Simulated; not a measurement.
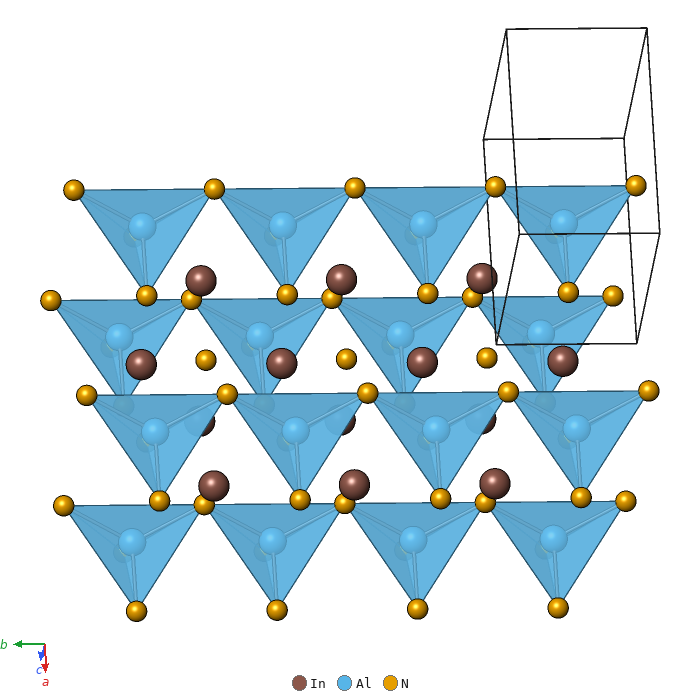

Polyhedra are drawn about Al (bonds: Al–N below 2.3 Å); other atoms are plain spheres.

System AlIn₃N₄ (space group Pm, No. 6); source of the atomic positions: the geometry relaxed with the program, DFT PBE, scalar-relativistic, plane waves, PAW.

Sharing among the drawn polyhedra:

```json
{"site": "Al", "polyhedron": "AlN4 tetrahedron", "corner-sharing neighbours": "2", "edge-sharing": "0", "face-sharing": "0", "bond (Å)": "1.90–2.01"}
```

They form chains of corner-sharing tetrahedra along [010]. Their corner atoms also have In as close neighbours (those links are not drawn).

The PBE cell relaxation behind this (8 atoms in its input) took 4.2 min on one thread of Intel Xeon 6975P-C (Granite Rapids), with a peak memory of 0.81 GiB. The host was shared with other jobs. The program was a development build.
